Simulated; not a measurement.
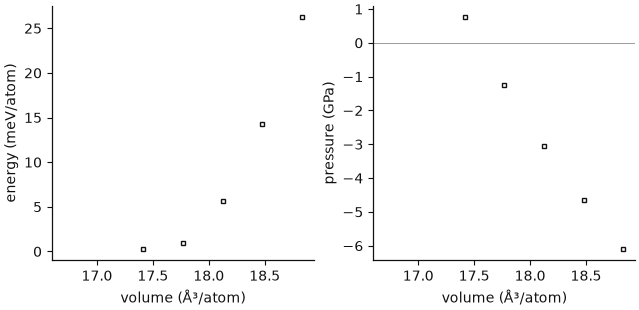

The figure shows the energy and pressure against volume for SnO, space group P4/nmm (No. 129).

The given structure:
```
Sn O
1.0
     3.81370    0.00000    0.00000
     0.00000    3.81370    0.00000
     0.00000    0.00000    4.88691
Sn O
2 2
Direct
  0.50000 0.00000 0.76463
  0.00000 0.50000 0.23537
  0.00000 0.00000 0.00000
  0.50000 0.50000 0.00000
```

Method: plane-wave DFT, no spin polarisation; energies at scaled volumes of the given cell, shape and fractions fixed, counted from the fit's minimum, third-order Birch-Murnaghan fit. Level: r2SCAN with D4.

```json
{"setting": "k mesh", "value": "7×7×6"}
{"setting": "occupations", "value": "Fermi–Dirac"}
{"setting": "smearing width", "value": "0.05 eV"}
{"setting": "potentials", "value": "built-in PAW"}
{"setting": "wave cutoff", "value": "500 eV"}
{"setting": "density cutoff", "value": "2000 eV"}
```

The points at volume 16.70 Å³/atom and 17.06 Å³/atom are left out of the plot. What values does the calculation give there?

| volume (Å³/atom) | energy (meV/atom) | pressure (GPa) |
| --- | --- | --- |
| 16.70 | 13.73 | 5.47 |
| 17.06 | 4.40 | 2.99 |

Caveats: the atomic fractions, and in a volume scan the shape, are frozen while scaling, which makes layered, chain and framework solids too stiff.

The r2SCAN+D4 equation of state behind this (4 atoms in its input) needed 21 s (wall time) on 2 threads of Intel Xeon Platinum 8581C (Emerald Rapids). The host was shared, so the time is rough. The program was a development build.
